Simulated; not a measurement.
A series of calculations on AlGaN₂

**1. One mode**

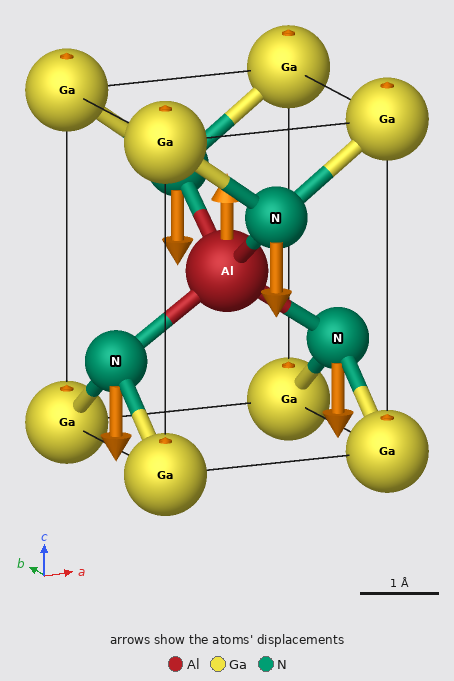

One vibrational mode of solid AlGaN$_{2}$ relaxed at 5 GPa at the zone centre. Displacements are drawn as orange arrows; their common scale and sign are arbitrary. The picture is a ball-and-stick view of the cell of the calculation, seen slightly off an axis.

Theory: DFT PBE, scalar-relativistic, plane waves, PAW. Set-up: plane-wave cutoff 420 eV; k-point mesh 8 × 8 × 6; occupations fixed; target pressure 5 GPa; no spin polarisation.

Frequencies are those without the non-analytic (LO–TO) term.

Give the symmetry, activity and frequency of this mode.

This is the B₂ mode at 619 cm⁻¹, optical level 4 of 6, counted from below, infrared- and Raman-active by symmetry. The N sublattice moves against the Al and Ga sublattices, along c; the kinetic energy is shared as N 58 %, Al 41 %, Ga 1 %. Its infrared intensity is 28 (D/Å)²/amu.

**2. Softest mode**

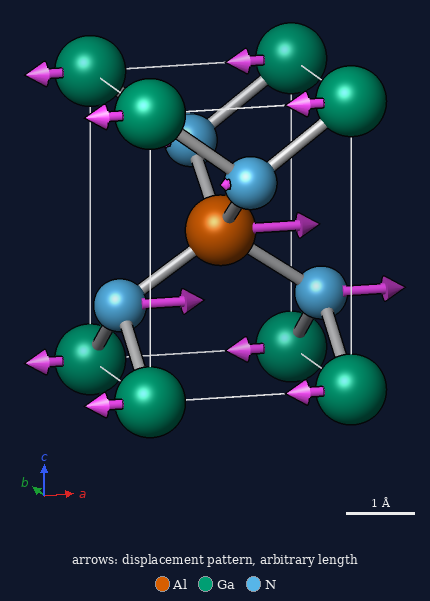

The lowest optical mode of crystalline AlGaN2 relaxed at 11 GPa, space group P-4m2 (No. 115), at the zone centre. The pink arrows give the relative displacements of the atoms. A ball-and-stick model of the cell of the calculation, seen slightly off an axis.

All numbers below come from DFT PBE, scalar-relativistic, plane waves, PAW.

The input:
```yaml
crystal:
  lattice:
    - [3.1131903622, 0.0, 0.0]
    - [0.0, 3.1131903622, 0.0]
    - [0.0, 0.0, 4.3803887578]
  atoms:
    - { symbol: Al, position: [0.5, 0.5, 0.5] }
    - { symbol: Ga, position: [0.0, 0.0, 0.0] }
    - { symbol: "N", position: [0.5, 0.0, 0.73823163] }
    - { symbol: "N", position: [0.0, 0.5, 0.26176837] }
basis:
  ecutwfc: 420
kpoints:
  mp_grid: { grid: [8, 8, 6] }
hamiltonian:
  xc: pbe
scf:
  occupations: { method: fixed }
output:
  eigenvalues: true
phonons:
  method: dfpt
  dielectric: true
  rigid_motions: translations
  eigenvectors: true
```

Run as
```bash
dft run input.yaml --threads 1 --pin off --max-ram 3072MiB --backend cpu --events-out ev --progress --plain --runs-dir out
```

Frequencies are those without the non-analytic (LO–TO) term.

Q: Is the structure stable against all modes at this point?

A: Yes: this softest mode has a real frequency, and so have all others here. That speaks for this wave vector alone: the rest of the zone isn't judged here. This is the E mode (doubly degenerate; one member of the set is drawn) at 252 cm⁻¹, the lowest optical level, infrared- and Raman-active by symmetry. All motion is along a; it mainly bends the Al–N, Ga–N bonds; the kinetic energy is shared as Al 46 %, Ga 35 %, N 19 %. Its infrared intensity is 0.39 (D/Å)²/amu for the set.

**3. Softest mode**

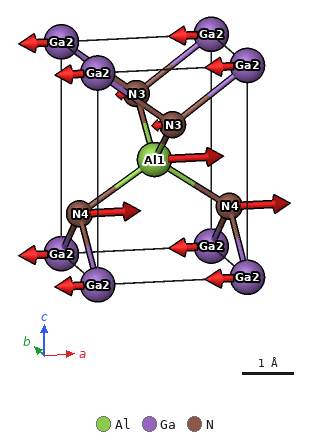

The lowest optical mode of crystalline AlGaN2 relaxed at 22 GPa, space group P-4m2 (No. 115), at the zone centre. The red arrows give the relative displacements of the atoms. The picture is a ball-and-stick view of the cell of the calculation, seen slightly off an axis.

Method: DFT PBE, scalar-relativistic, plane waves, PAW. Settings: plane-wave cutoff 420 eV; k-point mesh 8 × 8 × 6; occupations fixed; target pressure 22 GPa; no spin polarisation.

Frequencies are those without the non-analytic (LO–TO) term.

Question: Is this crystal at a minimum with respect to the drawn distortion?

Answer: Yes: this softest mode has a real frequency, and so have all others here. That speaks for this wave vector alone: the rest of the zone isn't judged here. This is the E mode (doubly degenerate; one member of the set is drawn) at 251 cm⁻¹, the lowest optical level, infrared- and Raman-active by symmetry. All motion is along a; it mainly bends the Al–N, Ga–N bonds; the kinetic energy is shared as Al 46 %, Ga 33 %, N 21 %. Its infrared intensity is 0.26 (D/Å)²/amu for the set.

Run times: 3 timed runs behind this (PBE phonon) took 1.7 to 2.1 min of wall time each, on one thread of Intel Xeon Platinum 8375C (Ice Lake). The hosts were shared, so the times are rough. The program was a development build.
